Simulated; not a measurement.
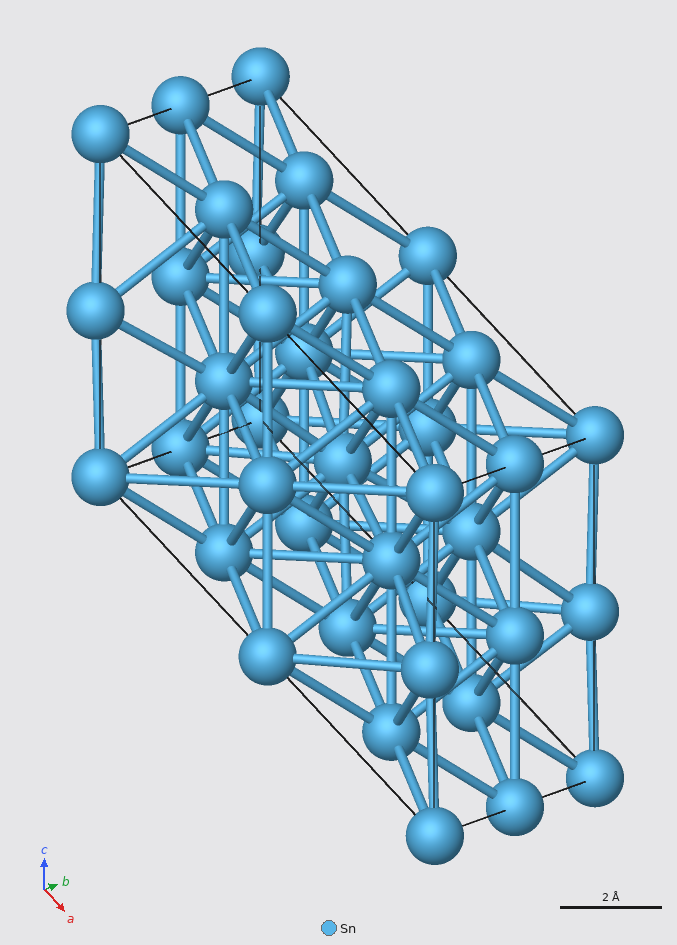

Shown here is a ball-and-stick view of the crystal, taken slightly off an axis. The outline marks the conventional unit cell.

Cell constants: a = 9.906 Å, b = 9.353 Å, c = 6.906 Å, α = 90.00°, β = 134.20°, γ = 90.00°.

A stick is drawn for Sn–Sn up to 3.56 Å (cut-off distances).

The composition is Sn.

Question: Identify the Bravais lattice.

Answer: Base-centred monoclinic.

Question: Give the space group.

Answer: Cm (No. 8).

The model was built from a structure listed in the Materials Project. The cell was then strained or its atoms displaced on purpose. It went into a calculation with the program.

At this level of theory the run's own cell isn't at rest (stretched, at -5 GPa), so its distances can differ from those at equilibrium, the more so the softer the solid.

Run time: a run of the LDA single point behind this (8 atoms in its input) took 69 s of wall time on 2 threads of AMD EPYC 9R45 (Zen 5), with a peak memory of 2.7 GiB. The host was shared with other jobs. The program was a development build.
